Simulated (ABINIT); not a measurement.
Te: geometry relaxation (part 3 of 3)

Te (R-3m, 1 atom in the cell); Kohn-Sham DFT of a periodic cell, LDA, PseudoDojo NC SR LDA v0.4.1 standard, no spin polarisation (ABINIT 10.8.3); cutoff 1088.46 eV, 7×7×7 k-mesh, fermi-dirac of 0.05 eV. The structure derives from a Materials Project entry.

Geometry of the input (Å; fractional positions):
```
2.3059  1.3313  1.6910
-2.3059  1.3313  1.6910
0.0000  -2.6626  1.6910
Te 0.5000  0.5000  0.5000
```

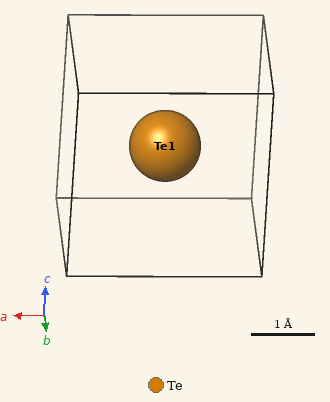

Fig. 1: The geometry at step 4 of the log (ball-and-stick view of the cell of the calculation, seen at an oblique angle; atoms are numbered from 1 in the order of the input).

Output, continued
```
---SELF-CONSISTENT-FIELD CONVERGENCE--------------------------------------------

--- !BeginCycle
iteration_state: {dtset: 1, itime: 7, icycle: 1, }
solver: {iscf: 7, nstep: 80, nline: 4, wfoptalg: 0, }
tolerances: {tolvrs: 1.00E-12, }
...

     iter   Etot(hartree)      deltaE(h)  residm     vres2
 ETOT  1  -104.63004051211    -1.046E+02 4.408E-05 4.656E-01
 ETOT  2  -104.63009604358    -5.553E-05 9.468E-07 6.674E-03
 ETOT  3  -104.63009678169    -7.381E-07 6.668E-07 6.969E-04
 ETOT  4  -104.63009681725    -3.556E-08 2.997E-07 1.701E-05
 ETOT  5  -104.63009681866    -1.412E-09 2.258E-07 6.688E-07
 ETOT  6  -104.63009681870    -3.588E-11 9.715E-08 4.658E-09
 ETOT  7  -104.63009681870    -6.111E-13 8.085E-08 2.675E-11
 ETOT  8  -104.63009681870    -3.226E-12 3.340E-08 1.586E-13

 At SCF step    8       vres2   =  1.59E-13 < tolvrs=  1.00E-12 =>converged.

 Cartesian components of stress tensor (hartree/bohr^3)
  sigma(1 1)=  3.83545401E-06  sigma(3 2)=  0.00000000E+00
  sigma(2 2)=  3.83545617E-06  sigma(3 1)=  0.00000000E+00
  sigma(3 3)=  2.77578944E-06  sigma(2 1)=  0.00000000E+00

--- !ResultsGS
iteration_state: {dtset: 1, itime: 7, icycle: 1, }
comment   : Summary of ground state results
lattice_vectors:
- [  4.2940668,   2.4791806,   3.2296208, ]
- [ -4.2940668,   2.4791806,   3.2296208, ]
- [  0.0000000,  -4.9583612,   3.2296208, ]
lattice_lengths: [   5.91741,    5.91741,    5.91741, ]
lattice_angles: [ 93.049,  93.049,  93.049, ] # degrees, (23, 13, 12)
lattice_volume:   2.0629075E+02
convergence: {deltae: -3.226E-12, res2:  1.586E-13, residm:  3.340E-08, diffor: null, }
etotal    :  -1.04630097E+02
entropy   :   0.00000000E+00
fermie    :   2.12260574E-01
cartesian_stress_tensor: # hartree/bohr^3
- [  3.83545401E-06,   0.00000000E+00,   0.00000000E+00, ]
- [  0.00000000E+00,   3.83545617E-06,   0.00000000E+00, ]
- [  0.00000000E+00,   0.00000000E+00,   2.77578944E-06, ]
pressure_GPa:  -1.0245E-01
xred      :
- [  5.0000E-01,   5.0000E-01,   5.0000E-01, Te]
cartesian_forces: # hartree/bohr
- [ -0.00000000E+00,  -0.00000000E+00,  -0.00000000E+00, ]
force_length_stats: {min:   0.00000000E+00, max:   0.00000000E+00, mean:   0.00000000E+00, }
...

 Integrated electronic density in atomic spheres:
 ------------------------------------------------
 Atom  Sphere_radius  Integrated_density
    1        2.00000         11.92999070

---OUTPUT-----------------------------------------------------------------------

 Cartesian coordinates (xcart) [bohr]
  0.00000000000000E+00  4.44089209850063E-16  4.84443121505136E+00
 Reduced coordinates (xred)
  5.00000000000000E-01  5.00000000000000E-01  5.00000000000000E-01
 Cartesian forces (fcart) [Ha/bohr]; max,rms= 0.00000E+00 0.00000E+00 (free atoms)
 -0.00000000000000E+00 -0.00000000000000E+00 -0.00000000000000E+00
 Gradient of E wrt nuclear positions in reduced coordinates (gred)
  0.00000000000000E+00  0.00000000000000E+00 -0.00000000000000E+00
 Scale of Primitive Cell (acell) [bohr]
  5.91741469700628E+00  5.91741469700628E+00  5.91741469675924E+00
 Real space primitive translations (rprimd) [bohr]
  4.29406678924952E+00  2.47918061649490E+00  3.22962081003424E+00
 -4.29406678924952E+00  2.47918061649490E+00  3.22962081003424E+00
  0.00000000000000E+00 -4.95836123298980E+00  3.22962081003424E+00
 Unitary Cell Volume (ucvol) [Bohr^3]=  2.06290746755449E+02
 Angles (23,13,12)= [degrees]
  9.30485626332841E+01  9.30485626332841E+01  9.30485626379473E+01
 Lengths [Bohr]
  5.91741469700628E+00  5.91741469700628E+00  5.91741469675924E+00
 Stress tensor in cartesian coordinates (strten) [Ha/bohr^3]
  3.83545401001599E-06  0.00000000000000E+00  0.00000000000000E+00
  0.00000000000000E+00  3.83545616593553E-06  0.00000000000000E+00
  0.00000000000000E+00  0.00000000000000E+00  2.77578943919110E-06
 Total energy (etotal) [Ha]= -1.04630096818700E+02

 Difference of energy with previous step (new-old):
           Absolute (Ha)=-3.93895E-06
           Relative     =-3.76465E-08

--- Iteration: ( 8/50) Internal Cycle: (1/1)
--------------------------------------------------------------------------------

---SELF-CONSISTENT-FIELD CONVERGENCE--------------------------------------------

--- !BeginCycle
iteration_state: {dtset: 1, itime: 8, icycle: 1, }
solver: {iscf: 7, nstep: 80, nline: 4, wfoptalg: 0, }
tolerances: {tolvrs: 1.00E-12, }
...

     iter   Etot(hartree)      deltaE(h)  residm     vres2
 ETOT  1  -104.63007804549    -1.046E+02 4.471E-06 2.556E-01
 ETOT  2  -104.63009699401    -1.895E-05 6.373E-07 4.896E-03
 ETOT  3  -104.63009738238    -3.884E-07 8.327E-07 5.814E-04
 ETOT  4  -104.63009741723    -3.485E-08 2.222E-07 1.518E-05
 ETOT  5  -104.63009741835    -1.125E-09 4.488E-07 1.430E-07
 ETOT  6  -104.63009741836    -6.509E-12 1.090E-07 1.796E-09
 ETOT  7  -104.63009741836     9.095E-13 2.083E-07 1.715E-11
 ETOT  8  -104.63009741836    -2.430E-12 5.095E-08 7.534E-14

 At SCF step    8       vres2   =  7.53E-14 < tolvrs=  1.00E-12 =>converged.

 Cartesian components of stress tensor (hartree/bohr^3)
  sigma(1 1)=  4.29889876E-07  sigma(3 2)=  0.00000000E+00
  sigma(2 2)=  4.29892037E-07  sigma(3 1)=  0.00000000E+00
  sigma(3 3)=  5.62341214E-07  sigma(2 1)=  0.00000000E+00

--- !ResultsGS
iteration_state: {dtset: 1, itime: 8, icycle: 1, }
comment   : Summary of ground state results
lattice_vectors:
- [  4.2910804,   2.4774564,   3.2297236, ]
- [ -4.2910804,   2.4774564,   3.2297236, ]
- [  0.0000000,  -4.9549129,   3.2297236, ]
lattice_lengths: [   5.91458,    5.91458,    5.91458, ]
lattice_angles: [ 93.022,  93.022,  93.022, ] # degrees, (23, 13, 12)
lattice_volume:   2.0601047E+02
convergence: {deltae: -2.430E-12, res2:  7.534E-14, residm:  5.095E-08, diffor: null, }
etotal    :  -1.04630097E+02
entropy   :   0.00000000E+00
fermie    :   2.12835507E-01
cartesian_stress_tensor: # hartree/bohr^3
- [  4.29889876E-07,   0.00000000E+00,   0.00000000E+00, ]
- [  0.00000000E+00,   4.29892037E-07,   0.00000000E+00, ]
- [  0.00000000E+00,   0.00000000E+00,   5.62341214E-07, ]
pressure_GPa:  -1.3947E-02
xred      :
- [  5.0000E-01,   5.0000E-01,   5.0000E-01, Te]
cartesian_forces: # hartree/bohr
- [ -0.00000000E+00,  -0.00000000E+00,  -0.00000000E+00, ]
force_length_stats: {min:   0.00000000E+00, max:   0.00000000E+00, mean:   0.00000000E+00, }
...

 Integrated electronic density in atomic spheres:
 ------------------------------------------------
 Atom  Sphere_radius  Integrated_density
    1        2.00000         11.92698120

---OUTPUT-----------------------------------------------------------------------

 Cartesian coordinates (xcart) [bohr]
  0.00000000000000E+00  0.00000000000000E+00  4.84458535714205E+00
 Reduced coordinates (xred)
  5.00000000000000E-01  5.00000000000000E-01  5.00000000000000E-01
 Cartesian forces (fcart) [Ha/bohr]; max,rms= 0.00000E+00 0.00000E+00 (free atoms)
 -0.00000000000000E+00 -0.00000000000000E+00 -0.00000000000000E+00
 Gradient of E wrt nuclear positions in reduced coordinates (gred)
  0.00000000000000E+00  0.00000000000000E+00 -0.00000000000000E+00
 Scale of Primitive Cell (acell) [bohr]
  5.91458164946199E+00  5.91458164946199E+00  5.91458164921518E+00
 Real space primitive translations (rprimd) [bohr]
  4.29108043573712E+00  2.47745644449075E+00  3.22972357142804E+00
 -4.29108043573712E+00  2.47745644449075E+00  3.22972357142804E+00
  0.00000000000000E+00 -4.95491288898151E+00  3.22972357142804E+00
 Unitary Cell Volume (ucvol) [Bohr^3]=  2.06010467147067E+02
 Angles (23,13,12)= [degrees]
  9.30223640508570E+01  9.30223640508570E+01  9.30223640555192E+01
 Lengths [Bohr]
  5.91458164946199E+00  5.91458164946199E+00  5.91458164921518E+00
 Stress tensor in cartesian coordinates (strten) [Ha/bohr^3]
  4.29889875516731E-07  0.00000000000000E+00  0.00000000000000E+00
  0.00000000000000E+00  4.29892036765342E-07  0.00000000000000E+00
  0.00000000000000E+00  0.00000000000000E+00  5.62341214108142E-07
 Total energy (etotal) [Ha]= -1.04630097418358E+02

 Difference of energy with previous step (new-old):
           Absolute (Ha)=-5.99658E-07
           Relative     =-5.73122E-09

--- Iteration: ( 9/50) Internal Cycle: (1/1)
--------------------------------------------------------------------------------

---SELF-CONSISTENT-FIELD CONVERGENCE--------------------------------------------

--- !BeginCycle
iteration_state: {dtset: 1, itime: 9, icycle: 1, }
solver: {iscf: 7, nstep: 80, nline: 4, wfoptalg: 0, }
tolerances: {tolvrs: 1.00E-12, }
...

     iter   Etot(hartree)      deltaE(h)  residm     vres2
 ETOT  1  -104.63009684730    -1.046E+02 9.303E-08 7.442E-03
 ETOT  2  -104.63009741917    -5.719E-07 1.284E-08 1.419E-04
 ETOT  3  -104.63009743080    -1.163E-08 1.052E-08 1.680E-05
 ETOT  4  -104.63009743179    -9.972E-10 5.094E-09 4.387E-07
 ETOT  5  -104.63009743183    -3.217E-11 3.349E-09 5.477E-09
 ETOT  6  -104.63009743183    -3.979E-13 1.581E-09 6.806E-11
 ETOT  7  -104.63009743183    -7.105E-14 1.134E-09 6.147E-13

 At SCF step    7       vres2   =  6.15E-13 < tolvrs=  1.00E-12 =>converged.

 Cartesian components of stress tensor (hartree/bohr^3)
  sigma(1 1)=  8.33109052E-09  sigma(3 2)=  0.00000000E+00
  sigma(2 2)=  8.33325271E-09  sigma(3 1)=  0.00000000E+00
  sigma(3 3)=  3.93164199E-08  sigma(2 1)=  0.00000000E+00

--- !ResultsGS
iteration_state: {dtset: 1, itime: 9, icycle: 1, }
comment   : Summary of ground state results
lattice_vectors:
- [  4.2909975,   2.4774086,   3.2290875, ]
- [ -4.2909975,   2.4774086,   3.2290875, ]
- [  0.0000000,  -4.9548172,   3.2290875, ]
lattice_lengths: [   5.91415,    5.91415,    5.91415, ]
lattice_angles: [ 93.029,  93.029,  93.029, ] # degrees, (23, 13, 12)
lattice_volume:   2.0596193E+02
convergence: {deltae: -7.105E-14, res2:  6.147E-13, residm:  1.134E-09, diffor: null, }
etotal    :  -1.04630097E+02
entropy   :   0.00000000E+00
fermie    :   2.12954369E-01
cartesian_stress_tensor: # hartree/bohr^3
- [  8.33109052E-09,   0.00000000E+00,   0.00000000E+00, ]
- [  0.00000000E+00,   8.33325271E-09,   0.00000000E+00, ]
- [  0.00000000E+00,   0.00000000E+00,   3.93164199E-08, ]
pressure_GPa:  -5.4900E-04
xred      :
- [  5.0000E-01,   5.0000E-01,   5.0000E-01, Te]
cartesian_forces: # hartree/bohr
- [ -0.00000000E+00,  -0.00000000E+00,  -0.00000000E+00, ]
force_length_stats: {min:   0.00000000E+00, max:   0.00000000E+00, mean:   0.00000000E+00, }
...

 Integrated electronic density in atomic spheres:
 ------------------------------------------------
 Atom  Sphere_radius  Integrated_density
    1        2.00000         11.92644606

---OUTPUT-----------------------------------------------------------------------

 Cartesian coordinates (xcart) [bohr]
  0.00000000000000E+00  0.00000000000000E+00  4.84363121769988E+00
 Reduced coordinates (xred)
  5.00000000000000E-01  5.00000000000000E-01  5.00000000000000E-01
 Cartesian forces (fcart) [Ha/bohr]; max,rms= 0.00000E+00 0.00000E+00 (free atoms)
 -0.00000000000000E+00 -0.00000000000000E+00 -0.00000000000000E+00
 Gradient of E wrt nuclear positions in reduced coordinates (gred)
  0.00000000000000E+00  0.00000000000000E+00 -0.00000000000000E+00
 Scale of Primitive Cell (acell) [bohr]
  5.91415412553927E+00  5.91415412553927E+00  5.91415412529245E+00
 Real space primitive translations (rprimd) [bohr]
  4.29099753070454E+00  2.47740857924788E+00  3.22908747846659E+00
 -4.29099753070454E+00  2.47740857924788E+00  3.22908747846659E+00
  0.00000000000000E+00 -4.95481715849576E+00  3.22908747846659E+00
 Unitary Cell Volume (ucvol) [Bohr^3]=  2.05961934725248E+02
 Angles (23,13,12)= [degrees]
  9.30287626785392E+01  9.30287626785392E+01  9.30287626832016E+01
 Lengths [Bohr]
  5.91415412553927E+00  5.91415412553927E+00  5.91415412529245E+00
 Stress tensor in cartesian coordinates (strten) [Ha/bohr^3]
  8.33109051537329E-09  0.00000000000000E+00  0.00000000000000E+00
  0.00000000000000E+00  8.33325270767349E-09  0.00000000000000E+00
  0.00000000000000E+00  0.00000000000000E+00  3.93164199079254E-08
 Total energy (etotal) [Ha]= -1.04630097431827E+02

 Difference of energy with previous step (new-old):
           Absolute (Ha)=-1.34689E-08
           Relative     =-1.28729E-10

 At Broyd/MD step   9, gradients are converged :
  max grad (force/stress) = 3.9316E-06 < tolmxf= 2.0000E-05 ha/bohr (free atoms)

================================================================================

 ----iterations are completed or convergence reached----

 Mean square residual over all n,k,spin=   25.930E-13; max=  11.339E-10
 reduced coordinates (array xred) for    1 atoms
       0.500000000000      0.500000000000      0.500000000000
 rms dE/dt=  0.0000E+00; max dE/dt=  0.0000E+00; dE/dt below (all hartree)
    1       0.000000000000      0.000000000000      0.000000000000

 cartesian coordinates (angstrom) at end:
    1      0.00000000000000     0.00000000000000     2.56313925668626

 cartesian forces (hartree/bohr) at end:
    1     -0.00000000000000    -0.00000000000000    -0.00000000000000
 frms,max,avg= 0.0000000E+00 0.0000000E+00   0.000E+00  0.000E+00  0.000E+00 h/b

 cartesian forces (eV/Angstrom) at end:
    1     -0.00000000000000    -0.00000000000000    -0.00000000000000
 frms,max,avg= 0.0000000E+00 0.0000000E+00   0.000E+00  0.000E+00  0.000E+00 e/A
 length scales=  5.914154125539  5.914154125539  5.914154125292 bohr
              =  3.129635582880  3.129635582880  3.129635582750 angstroms
 Fermi (or HOMO) energy (hartree) =   0.21295   Average Vxc (hartree)=  -0.38773
 Eigenvalues (hartree) for nkpt=  44  k points:
 kpt#   1, nband= 12, wtk=  0.00292, kpt=  0.0000  0.0000  0.0000 (reduced coord)
  -1.16396   -1.16396   -1.16120   -1.16120   -1.16067   -0.31185    0.24790    0.26132
   0.26132    0.43818    0.43818    0.45312
      occupation numbers for kpt#   1
   2.00000    2.00000    2.00000    2.00000    2.00000    2.00000    0.00000    0.00000
   0.00000    0.00000    0.00000    0.00000
 prteigrs : prtvol=0 or 1, do not print more k-points.

--- !EnergyTerms
iteration_state     : {dtset: 1, itime: 9, icycle: 1, }
comment             : Components of total free energy in Hartree
kinetic             :  5.68234888105825E+01
hartree             :  2.50027674231199E+01
xc                  : -2.42652198699674E+01
Ewald energy        : -6.15283032744291E+01
psp_core            :  2.80868954311320E+00
local_psp           : -7.45719519895126E+01
non_local_psp       : -2.88993875345396E+01
internal            : -1.04629916891633E+02
'-kT*entropy'       : -1.80540194173694E-04
total_energy        : -1.04630097431827E+02
total_energy_eV     : -2.84712999417208E+03
band_energy         : -1.16716932979638E+01
...

 Cartesian components of stress tensor (hartree/bohr^3)
  sigma(1 1)=  8.33109052E-09  sigma(3 2)=  0.00000000E+00
  sigma(2 2)=  8.33325271E-09  sigma(3 1)=  0.00000000E+00
  sigma(3 3)=  3.93164199E-08  sigma(2 1)=  0.00000000E+00

-Cartesian components of stress tensor (GPa)         [Pressure= -5.4900E-04 GPa]
- sigma(1 1)=  2.45109145E-04  sigma(3 2)=  0.00000000E+00
- sigma(2 2)=  2.45172759E-04  sigma(3 1)=  0.00000000E+00
- sigma(3 3)=  1.15672901E-03  sigma(2 1)=  0.00000000E+00

== END DATASET(S) ==============================================================
================================================================================

 -outvars: echo values of variables after computation  --------
            acell      5.9141541255E+00  5.9141541255E+00  5.9141541253E+00 Bohr
           etotal     -1.0463009743E+02
            fcart     -0.0000000000E+00 -0.0000000000E+00 -0.0000000000E+00
            rprim      7.2554712637E-01  4.1889482869E-01  5.4599312259E-01
                      -7.2554712637E-01  4.1889482869E-01  5.4599312259E-01
                       0.0000000000E+00 -8.3778965741E-01  5.4599312261E-01
           strten      8.3310905154E-09  8.3332527077E-09  3.9316419908E-08
                       0.0000000000E+00  0.0000000000E+00  0.0000000000E+00
           xangst      0.0000000000E+00  0.0000000000E+00  2.5631392567E+00
             xred      5.0000000000E-01  5.0000000000E-01  5.0000000000E-01
 Calculation completed.
```

Trajectory as extended XYZ (Å, eV, eV/Å), 9 frames, from step=0 to step=8
```
1
Lattice="2.3059 1.3313 1.6910 -2.3059 1.3313 1.6910 0.0000 -2.6626 1.6910" Properties=species:S:1:pos:R:3:forces:R:3 step=0 energy=-2847.12577
Te    0.0000    0.0000    2.5364    0.0000   0.0000   0.0000
1
Lattice="2.3021 1.3291 1.6896 -2.3021 1.3291 1.6896 0.0000 -2.6582 1.6896" Properties=species:S:1:pos:R:3:forces:R:3 step=1 energy=-2847.12686
Te    0.0000    0.0000    2.5344    0.0000   0.0000   0.0000
1
Lattice="2.2829 1.3180 1.6836 -2.2829 1.3180 1.6836 0.0000 -2.6360 1.6836" Properties=species:S:1:pos:R:3:forces:R:3 step=2 energy=-2847.12925
Te    0.0000    0.0000    2.5254    0.0000   0.0000   0.0000
1
Lattice="2.2831 1.3181 1.6845 -2.2831 1.3181 1.6845 0.0000 -2.6363 1.6845" Properties=species:S:1:pos:R:3:forces:R:3 step=3 energy=-2847.12929
Te    0.0000    0.0000    2.5267    0.0000   0.0000   0.0000
1
Lattice="2.2816 1.3173 1.6946 -2.2816 1.3173 1.6946 0.0000 -2.6345 1.6946" Properties=species:S:1:pos:R:3:forces:R:3 step=4 energy=-2847.12964
Te    0.0000    0.0000    2.5419    0.0000   0.0000   0.0000
1
Lattice="2.2770 1.3146 1.7042 -2.2770 1.3146 1.7042 0.0000 -2.6292 1.7042" Properties=species:S:1:pos:R:3:forces:R:3 step=5 energy=-2847.12987
Te    0.0000    0.0000    2.5563    0.0000   0.0000   0.0000
1
Lattice="2.2723 1.3119 1.7090 -2.2723 1.3119 1.7090 0.0000 -2.6239 1.7090" Properties=species:S:1:pos:R:3:forces:R:3 step=6 energy=-2847.12998
Te    0.0000    0.0000    2.5636    0.0000   0.0000   0.0000
1
Lattice="2.2707 1.3110 1.7091 -2.2707 1.3110 1.7091 0.0000 -2.6220 1.7091" Properties=species:S:1:pos:R:3:forces:R:3 step=7 energy=-2847.12999
Te    0.0000    0.0000    2.5636    0.0000   0.0000   0.0000
1
Lattice="2.2707 1.3110 1.7088 -2.2707 1.3110 1.7088 0.0000 -2.6220 1.7088" Properties=species:S:1:pos:R:3:forces:R:3 step=8 energy=-2847.12999
Te    0.0000    0.0000    2.5631    0.0000   0.0000   0.0000
```

Cost: the LDA cell relaxation behind this took 75 s on 4 MPI ranks of Intel Xeon Platinum 8488C (Sapphire Rapids). Launch command: `mpirun --bind-to none -np 4 abinit run.abi > log 2>&1`. The host was shared, so the time is rough.
